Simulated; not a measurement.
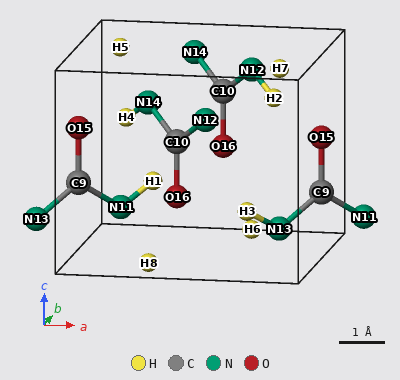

A crystal of H$_{4}$CN$_{2}$O (set up in P-42_1m), before the relaxation. A ball-and-stick model of the cell of the calculation, seen slightly off an axis.

Theory: DFT, PBE, plane-wave PAW, default files, scalar-relativistic.

Input
```yaml
crystal:
  lattice:
    - [5.565, 0.0, 0.0]
    - [0.0, 5.565, 0.0]
    - [0.0, 0.0, 4.684]
  atoms:
    - { symbol: H, position: [0.2575, 0.7575, 0.2827] }
    - { symbol: H, position: [0.7575, 0.7425, 0.7173] }
    - { symbol: H, position: [0.7425, 0.2425, 0.2827] }
    - { symbol: H, position: [0.2425, 0.2575, 0.7173] }
    - { symbol: H, position: [0.1441, 0.6441, 0.962] }
    - { symbol: H, position: [0.6441, 0.8559, 0.038] }
    - { symbol: H, position: [0.8559, 0.3559, 0.962] }
    - { symbol: H, position: [0.3559, 0.1441, 0.038] }
    - { symbol: C, position: [0.0, 0.5, 0.326] }
    - { symbol: C, position: [0.5, 0.0, 0.674] }
    - { symbol: "N", position: [0.1459, 0.6459, 0.1766] }
    - { symbol: "N", position: [0.6459, 0.8541, 0.8234] }
    - { symbol: "N", position: [0.8541, 0.3541, 0.1766] }
    - { symbol: "N", position: [0.3541, 0.1459, 0.8234] }
    - { symbol: O, position: [0.0, 0.5, 0.5953] }
    - { symbol: O, position: [0.5, 0.0, 0.4047] }
kpoints:
  mp_grid: { grid: [5, 5, 5] }
scf:
  occupations: { method: fermi_dirac, width: 0.02 }
hamiltonian:
  xc: pbe
  pseudopotentials: { kind: paw }
output:
  forces: true
  stress: true
  populations: true
  efg:
    quadrupole_moments_barn: { H: 0.00285783, "N": 0.02044, O: -0.02558 }
    contact_densities: true
relax:
  f_tol: 0.02
  max_steps: 60
```

Run as
```bash
dft run input.yaml --threads 1 --pin off --max-ram 2560MiB --backend cpu --events-out ev --progress --plain --runs-dir out
```

### Predict the outcome.

After 5 accepted moves (6 points after the start) the energy has fallen by 2.4 meV per atom. Largest force component: 0.61 eV/Å at the start, 0.0082 eV/Å at the end. 1 step only repeated the SCF at the same geometry. The largest moves, 0.028 Å, are those of O15 and O16. O16 goes along −c. Largest moves by element: O 0.028 Å, H 0.023 Å, C 0.017 Å, N 0.016 Å. The cell doesn't change. Among the contacts that change: H1–N11 1.009 → 1.021 Å, C10–O16 1.261 → 1.273 Å. The space group stays P-42_1m (No. 113). The run took about 60 core-seconds on a shared host.
